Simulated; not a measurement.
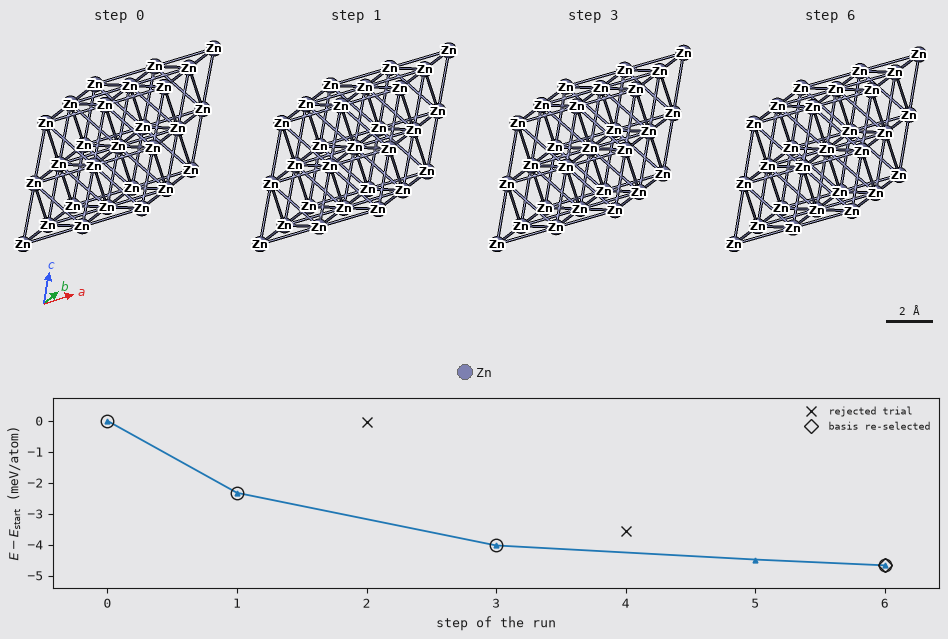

Frames of a relaxation of a crystal of Zn (set up in R-3m), marked on the history of the run. The picture is a ball-and-stick view of the cell of the calculation, seen slightly off an axis.

Case: 8 of 8 Hg sites taken by Zn, cell and atoms relaxed.

The calculation used DFT PBE, scalar-relativistic, plane waves, PAW.

Input
```yaml
crystal:
  lattice:
    - [2.8394641191, -1.6393653736, -4.3487750764]
    - [-2.8394641191, -1.6393653736, -4.3487750764]
    - [0.0, 3.278730747, -4.3487750765]
  atoms:
    - { symbol: Zn, position: [0.5, 0.5, 0.5] }
    - { symbol: Zn, position: [0.5, 0.5, 0.0] }
    - { symbol: Zn, position: [0.0, 0.5, 0.5] }
    - { symbol: Zn, position: [0.0, 0.5, 0.0] }
    - { symbol: Zn, position: [0.5, 0.0, 0.5] }
    - { symbol: Zn, position: [0.5, 0.0, 0.0] }
    - { symbol: Zn, position: [0.0, 0.0, 0.5] }
    - { symbol: Zn, position: [0.0, 0.0, 0.0] }
basis:
  ecutwfc: 420
kpoints:
  mp_grid: { grid: [6, 6, 6] }
hamiltonian:
  xc: pbe
scf:
  occupations: { method: gaussian, width: 0.1 }
output:
  forces: true
  stress: true
  eigenvalues: true
relax:
  adjacent_minimum: "off"
  f_tol: 0.015
  max_steps: 60
  cell: { stress_tol: 0.15 }
```

Launched with:
```bash
dft run input.yaml --threads 1 --pin off --max-ram 2560MiB --backend cpu --events-out ev --progress --plain --runs-dir out
```

> Describe the path.

No atom moves by more than 0.005 Å relative to the cell. The volume changes by +1.0 %, with a = b = c 5.446 → 5.382 Å (−1.2 %), α 62.8° → 65.2°, β 62.8° → 65.2°, γ 62.8° → 65.2°. Among the contacts that change: Zn1–Zn4 2.839 → 2.898 Å, Zn1–Zn2 2.723 → 2.691 Å. The space group stays R-3m (No. 166). The energy falls by 4.7 meV per atom in 3 accepted moves (6 points after the start). All forces vanish by symmetry, so only the cell relaxes. Pressure: 0.09 GPa at the start and −0.02 GPa at the end. The line search rejected the trial steps at points 2, 4 of the run, counted from 0. The SCF was repeated once at an unchanged geometry on a basis and grid sized afresh for the cell, which shifted the energy by 0.2 meV per atom at most. Energy changes below include the shifts from bases selected anew. From step 0 to 1: volume +0.4 %, energy −2.3 meV per atom. From step 1 to 3: volume +0.6 %, energy −1.7 meV per atom. From step 3 to 6: energy −0.6 meV per atom.

```tsv
step	E − E(0), meV/atom	pressure, GPa	volume, Å³/atom	note
0	0.00	0.09	15.182	
1	-2.33	-0.11	15.246	
2	-0.05	2.26	14.937	rejected
3	-4.03	-0.24	15.338	
4	-3.55	0.09	15.353	rejected
5	-4.48	-0.02	15.332	
6	-4.67	-0.02	15.332	same geometry, new basis
```

The PBE cell relaxation behind this (8 atoms in its input) needed 1.7 min (wall time) on one thread of Intel Xeon Platinum 8375C (Ice Lake), with a peak memory of 0.56 GiB. The host was shared with other jobs. The program was a development build.
